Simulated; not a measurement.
# Calculations on InP

Part 1: Relaxation

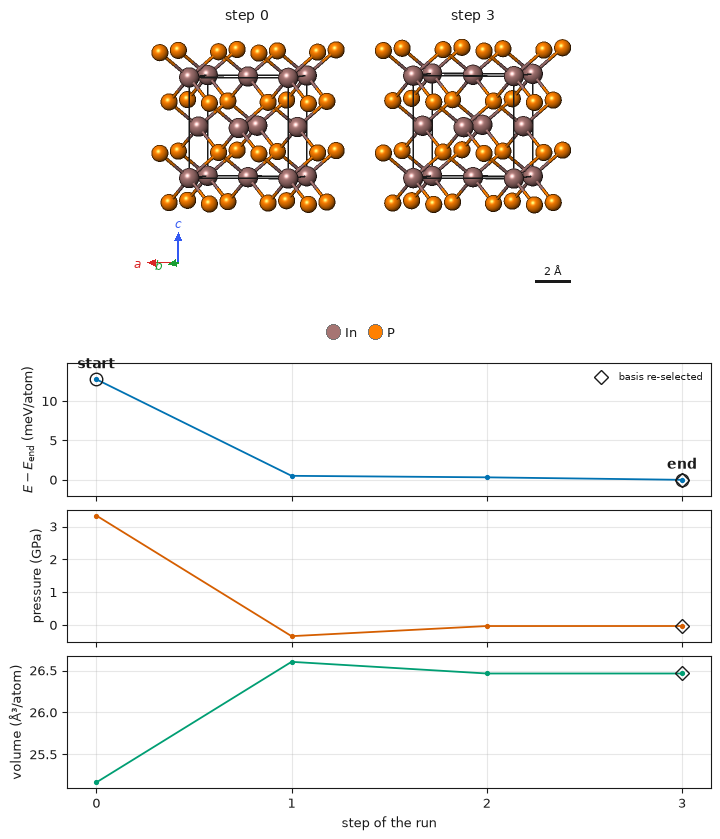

First and last geometry of a relaxation of a crystal of InP (set up in F-43m), with the history of the run. Style: ball-and-stick. Shown: the conventional cell (4 times the calculation's cell), from a free direction. Lengths and directions refer to the drawn axes.

Theory: DFT PBE, scalar-relativistic, plane waves, PAW. Settings: plane-wave cutoff 420 eV; k-point mesh 8 × 8 × 8; occupations gaussian; smearing width 0.02 eV; no spin polarisation; cell and atoms relaxed; force threshold 0.005 eV/Å; at most 80 steps.

Q: Did the run converge, and what did it change?

A: It converged. The energy falls by 12.8 meV per atom in 2 accepted moves (3 points after the start). All forces vanish by symmetry, so only the cell relaxes. Pressure: 3.34 GPa at the start and −0.03 GPa at the end. At 1 point the geometry stayed and the basis and grid were re-selected for the new cell (energy shift of 0.3 meV per atom at most each time). No atom moves by more than 0.005 Å relative to the cell. Cell: a = b = c 5.861 → 5.960 Å (+1.7 %). Volume +5.2 %. Near-neighbour distances that change, for instance: In–P 2.538 → 2.581 Å. The space group stays F-43m (No. 216). Cost: 3.9 s on 2 threads of AMD EPYC 7R43 64-Core Processor (Zen 3), on a shared host, peak memory 0.4 GiB.

```tsv
step	E − E(0), meV/atom	pressure, GPa	volume, Å³/atom	note
0	0.00	3.34	25.167	
1	-12.26	-0.34	26.603	
2	-12.45	-0.03	26.464	
3	-12.77	-0.03	26.464	same geometry, new basis
```

Part 2: Relaxation

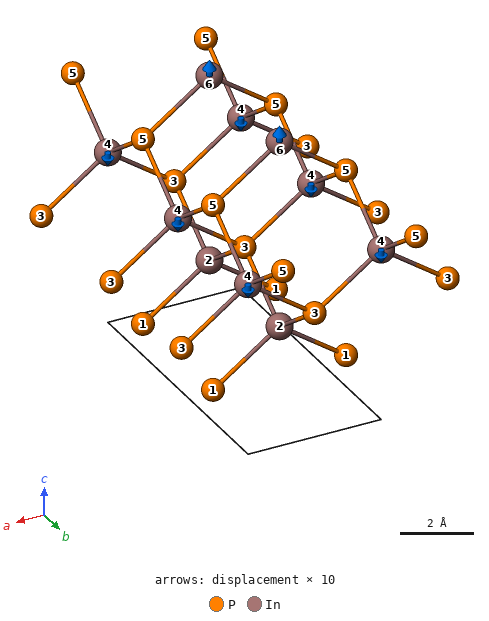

A constrained relaxation of a slab of composition InP (cut from the F-43m phase). The starting structure is drawn; blue arrows show the displacements, 10 times their true length.

The picture is a ball-and-stick view of the 1 × 2 repeat of the cell, outlined in the plane, without the vacuum, seen from a free direction.

Case: clean slab, lower half held. The slab is the (1 0 0) face of InP. 3 atoms are held fixed.

These are results of DFT PBEsol, scalar-relativistic, plane waves, PAW, not measurements. Set-up: plane-wave cutoff 420 eV; k-point mesh 7 × 7 × 1; occupations gaussian; smearing width 0.05 eV; no spin polarisation; dipole correction; atoms relaxed in a fixed cell; force threshold 0.03 eV/Å; at most 70 steps.

What happened in the run?

Answer. The largest move is that of In6, 0.051 Å along the normal (+c). By element the largest moves are In 0.051 Å, P 0.005 Å. The lattice vectors keep their values. Some distances before and after: In4–P5 2.545 → 2.574 Å, P3–In4 2.545 → 2.520 Å. Over 2 accepted moves (3 points after the start) the energy falls by 17.8 meV per cell of the calculation. Largest force component left free by the constraints: 0.49 eV/Å at the start, 0.0057 eV/Å at the end. 1 step only repeated the SCF at the same geometry.

Part 3: Scan

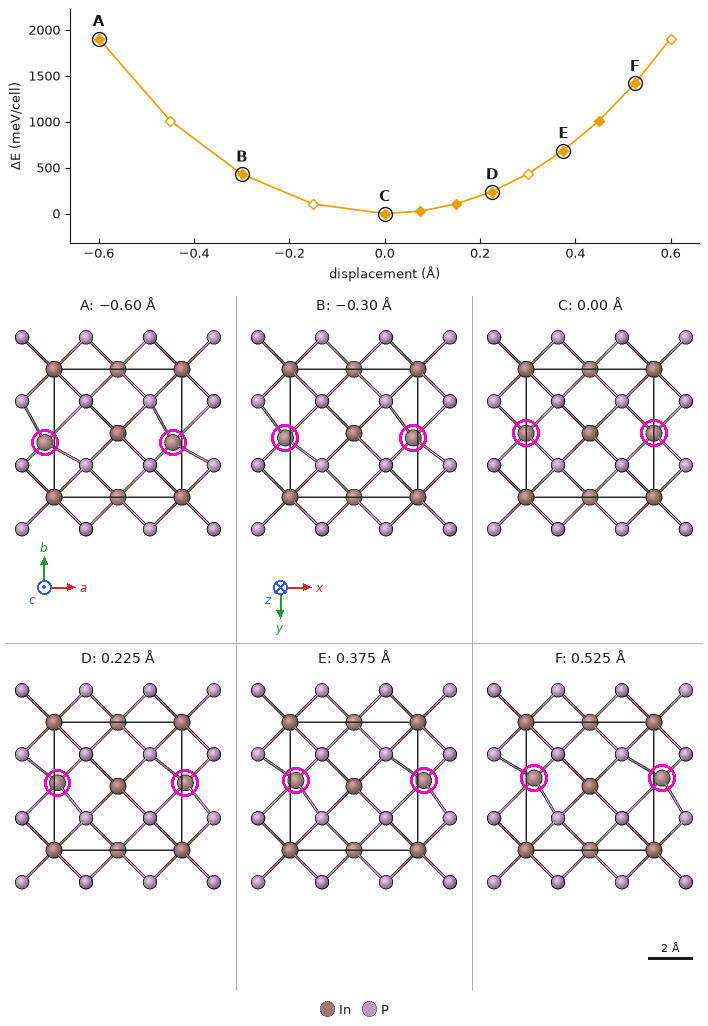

Energy scan for solid InP (F-43m), in which an In atom (one in each cell of 8 atoms) is moved along Cartesian [1 -1 0], all else fixed. The lettered frames are marked on the plot. Hollow markers are points alike by symmetry, not computed again. A ball-and-stick model of the cell of the calculation, seen along the c axis. The ringed atoms are those of the scanned coordinate.

Method: DFT PBE, scalar-relativistic, plane waves, PAW. Set-up: plane-wave cutoff 420 eV; k-point mesh 6 × 6 × 6; occupations gaussian; smearing width 0.05 eV; no spin polarisation. Energies (free energies at the smearing named) are counted from the cell as listed in its source, which wasn't relaxed.

Q: Describe the profile.

A: The lowest computed point lies at the displacement 0.00 Å (0 meV/cell). At the ends of the scan the energy is 1906 meV/cell (−0.60 Å) and 1906 meV/cell (0.60 Å). A fit over the points gives a curvature at zero of about 9.3 eV/Å². The well is symmetric. At the highest point the shortest interatomic distance is 2.08 Å, against 2.54 Å in the reference. The distortion takes the space group from F-43m to Cm.

The computed points:

```tsv
displacement (Å)	ΔE (meV/cell)
−0.600	1906
−0.450	1013
−0.300	431
−0.150	105
0.000	0
0.075	26
0.150	105
0.225	238
0.300	431
0.375	687
0.450	1013
0.525	1417
0.600	1906
```

Points that are alike by symmetry were computed once.
